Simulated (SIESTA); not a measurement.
System: ZnSiP₂ (space group I-42d).

Calculation (SIESTA 5.4.2): DFT in numerical atomic orbitals with pseudopotentials, no spin polarisation; energies at scaled volumes of the given cell, shape and fractions fixed, counted from the fit's minimum, third-order Birch-Murnaghan fit. All runs: no spin polarisation.

occupations Fermi–Dirac; smearing width 0.05 eV; potentials PseudoDojo 0.4 standard, converted to PSML, two zetas on semicore shells.

Settings that differ: LDA: k mesh 5×5×5; PBE: k mesh 7×7×7; PBEsol: k mesh 5×5×5.

Predict the energy against volume, with one curve for each functional. The cases: LDA; PBE; PBEsol.

The fitted equilibrium volumes, smallest first, are LDA 18.543, PBEsol 19.002, PBE 19.612 Å³/atom. The fitted bulk moduli, smallest first, are PBE 85.5, PBEsol 93.2, LDA 97.7 GPa.

LDA:
| volume (Å³/atom) | energy (meV/atom) |
| --- | --- |
| 17.74 | 11.36 |
| 18.12 | 3.06 |
| 18.50 | 0.03 |
| 18.88 | 1.77 |
| 19.25 | 7.77 |
| 19.63 | 17.62 |
| 20.01 | 30.91 |

PBE:
| volume (Å³/atom) | energy (meV/atom) |
| --- | --- |
| 17.74 | 56.85 |
| 18.12 | 34.76 |
| 18.50 | 18.77 |
| 18.88 | 7.94 |
| 19.25 | 1.73 |
| 19.63 | 0.01 |
| 20.01 | 2.07 |

PBEsol:
| volume (Å³/atom) | energy (meV/atom) |
| --- | --- |
| 17.74 | 27.47 |
| 18.12 | 12.82 |
| 18.50 | 4.14 |
| 18.88 | 0.30 |
| 19.25 | 0.89 |
| 19.63 | 5.70 |
| 20.01 | 14.14 |

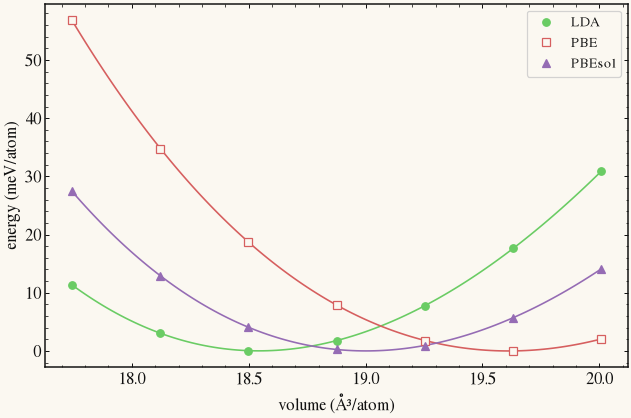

Limits of the calculation: mulliken charges of long orbitals; short basis over semicore shells; valence orbitals made in semicore potential; the atomic fractions, and in a volume scan the shape, are frozen while scaling, which makes layered, chain and framework solids too stiff.

Wall time of the runs with 8 atoms in the input: LDA single point (7 runs), 1.9 to 2.4 min each; PBEsol single point (7 runs), 2.1 to 2.6 min each; PBE single point (7 runs), 2.3 to 2.5 min each; LDA equation of state, 15 min; PBEsol equation of state, 16 min; PBE equation of state, 17 min. They ran on one thread of Arm Neoverse V1 or Arm Neoverse V2. This isn't a like-for-like benchmark. The hosts were shared, so the times are rough.
